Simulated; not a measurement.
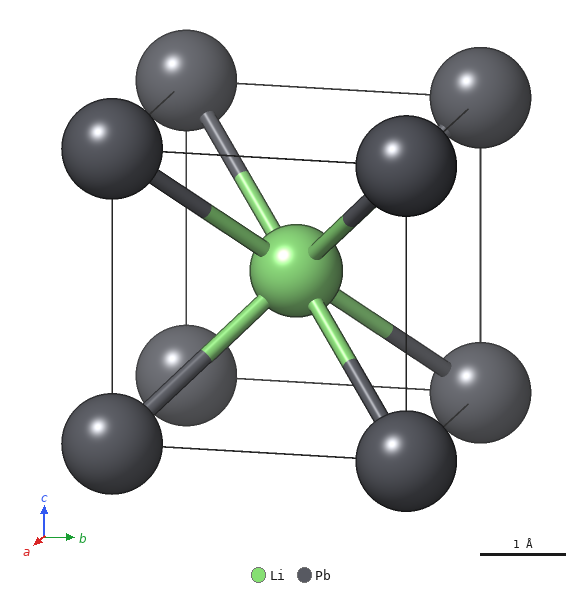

The image is a ball-and-stick drawing of a crystal, viewed slightly off an axis. The edges of the conventional unit cell are marked. Cell: a = 3.58 Å, b = 3.58 Å, c = 3.58 Å, α = 90.00°, β = 90.00°, γ = 90.00°.

Its origin is a structure as deposited in the Crystallography Open Database. Earlier steps of the study may have refined or changed the cell and positions. A calculation with the program used it as input.

> Explain the picture.

Formula: LiPb. Space group Pm-3m (No. 221), lattice primitive cubic. Prototype: caesium chloride (CsCl, B2) type. Counting shared atoms by their share gives 1 Li, 1 Pb, or 2 atoms. Each Li atom is coordinated by eight Pb in a cubic arrangement at about 3.1 Å. Pb is coordinated by eight Li in a cubic arrangement at about 3.1 Å. The bonds build a three-dimensional framework.

Level of theory: DFT PBE, scalar-relativistic, plane waves, PAW. Settings were a kinetic-energy cutoff of 420 eV, a 12×12×12 sampling of the Brillouin zone, Gaussian smearing of 0.1 eV, no spin polarisation.

> What is the band gap, if any?

No gap: in this calculation bands cross the Fermi level.

> State the Bader charges by element.

Li +0.84 e; Pb -0.84 e.

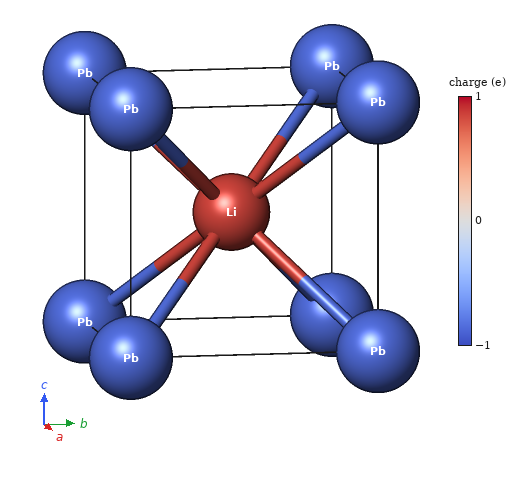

The atoms coloured by those charges. The run's cell of 2 atoms is drawn.

> Do the forces and the stress vanish for this geometry?

Yes. All forces vanish to within 0.01 eV/Å. The pressure is 0.0 GPa, close to zero.

A run of the PBE single point behind this (2 atoms in its input) took 26 s of wall time on one thread of Intel Xeon Platinum 8259CL (Skylake/Cascade Lake). Command: `dft run input.yaml --threads 1 --pin off --max-ram 2560MiB --backend cpu --events-out ev --progress --plain --runs-dir out`. The host was shared, and the program was a development build.
